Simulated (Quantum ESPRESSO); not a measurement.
**A series of single points on LaAg**

System: LaAg (Pm-3m, 2 atoms in the cell).
Method: Kohn-Sham DFT of a periodic cell, PBE, SSSP 1.3 efficiency PBE, no spin polarisation (Quantum ESPRESSO 7.5).

The 7 runs differ only in the geometry, by an even scaling of the cell at fixed fractional positions. The structure derives from an entry of the Crystallography Open Database.

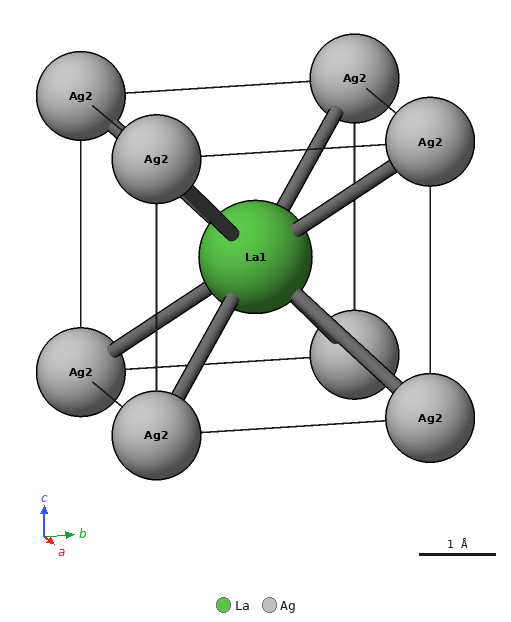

Figure 1. The structure of run 4 (ball-and-stick view of the cell of the calculation, seen slightly off an axis; atoms are numbered from 1 in the order of the input).

**Input of run 4**
```
&CONTROL
  calculation = 'scf'
  prefix = 'pwscf'
  outdir = './tmp'
  pseudo_dir = './pseudo'
  tprnfor = .true.
  tstress = .true.
  disk_io = 'low'
/
&SYSTEM
  ibrav = 0
  nat = 2
  ntyp = 2
  ecutwfc = 60
  ecutrho = 440
  nbnd = 22
  occupations = 'smearing'
  smearing = 'fd'
  degauss = 0.00367493
/
&ELECTRONS
  conv_thr = 4d-10
  electron_maxstep = 120
  mixing_beta = 0.5
/
ATOMIC_SPECIES
La   138.9055 La.paw.z_11.atompaw.wentzcovitch.v1.2.upf
Ag   107.8682 Ag_ONCV_PBE-1.0.oncvpsp.upf
CELL_PARAMETERS angstrom
   3.7600000000    0.0000000000    0.0000000000
   0.0000000000    3.7600000000    0.0000000000
   0.0000000000    0.0000000000    3.7600000000
ATOMIC_POSITIONS crystal
La     0.5000000000    0.5000000000    0.5000000000
Ag     0.0000000000    0.0000000000    0.0000000000
K_POINTS automatic
7 7 7 0 0 0
```

**File pp_density.in of run 4**
```
&INPUTPP
  prefix = 'pwscf'
  outdir = './tmp'
  filplot = 'density.dat'
  plot_num = 0
/
&PLOT
  nfile = 1
  filepp(1) = 'density.dat'
  iflag = 3
  output_format = 6
  fileout = 'density.cube'
/
```

**File pp_potential.in of run 4**
```
&INPUTPP
  prefix = 'pwscf'
  outdir = './tmp'
  filplot = 'potential.dat'
  plot_num = 11
/
&PLOT
  nfile = 1
  filepp(1) = 'potential.dat'
  iflag = 3
  output_format = 6
  fileout = 'potential.cube'
/
```

Command:
```bash
OMP_NUM_THREADS=1 pw.x -in pw.in > pw.out
OMP_NUM_THREADS=1 pp.x -in pp_density.in > pp_density.out
OMP_NUM_THREADS=1 pp.x -in pp_potential.in > pp_potential.out
```

Run 6 has the same physical settings and fractional positions; its lattice vectors (Å) are:
```
   3.809479    0.000000    0.000000
   0.000000    3.809479    0.000000
   0.000000    0.000000    3.809479
```

**Results, with one run withheld**

| run | volume per atom (Å³) | free energy per atom, from the lowest run given (meV) | pressure (GPa) |
| --- | --- | --- | --- |
| 1 | 24.984 | 68.26 | 7.69 |
| 2 | 25.516 | 45.50 | 6.05 |
| 3 | 26.047 | 27.92 | 4.57 |
| 4 | 26.579 | 15.01 | 3.23 |
| 5 | 27.110 | 6.32 | 2.02 |
| 6 | 27.642 | ? | ? |
| 7 | 28.173 | 0.00 | −0.05 |

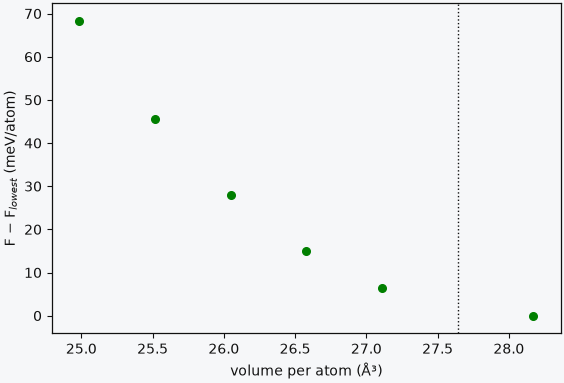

Figure 2. Free energy per atom of the runs given; the dotted line marks run 6.

What should run 6 give?

A cubic polynomial in V^(−2/3) (the Birch–Murnaghan form), fitted to the 6 runs given, misses them by at most 0.01 meV per atom. With x = V^(−2/3) − 0.11288 Å⁻², it reads F = 19.606 + 8199.7 x + 8.6221e+05 x² + 1.0633e+06 x³ (meV per atom). At run 6 it gives 1.43 meV per atom, and the run itself gives 1.44. The slope of the fit gives a pressure −dF/dV of 0.93 GPa there, and the run prints 0.93 GPa. The fit has its minimum at 28.143 Å³ per atom, where V d²F/dV² gives 50.1 GPa: the bulk modulus at this level, since symmetry fixes the shape and the positions.

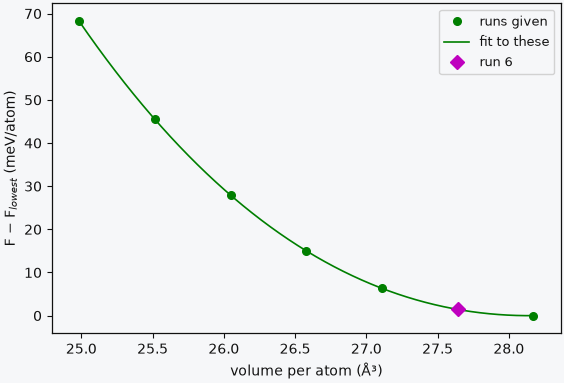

Figure 3. The fit and the withheld run.

**Some lines of the output (run 6)**
```
[...]
     total energy              =    -745.59015352 Ry
     total energy              =    -745.59542879 Ry
     total energy              =    -745.59589584 Ry
     total energy              =    -745.59600480 Ry
     total energy              =    -745.59602065 Ry
     total energy              =    -745.59602057 Ry
     total energy              =    -745.59602044 Ry
     total energy              =    -745.59602067 Ry
     total energy              =    -745.59602068 Ry
     the Fermi energy is    13.2190 ev
!    total energy              =    -745.59602067 Ry
     The total energy is F=E-TS. E is the sum of the following terms:
     Computing stress (Cartesian axis) and pressure
          total   stress  (Ry/bohr**3)                   (kbar)     P=        9.33
```

Notes on the run: negative rho.

Run times: 7 timed runs behind this (PBE single point; inputs of 2 atoms) needed 45 to 74 s of wall time each (median 53 s), on one thread of Arm Neoverse V2. The hosts were shared, so the times are rough.
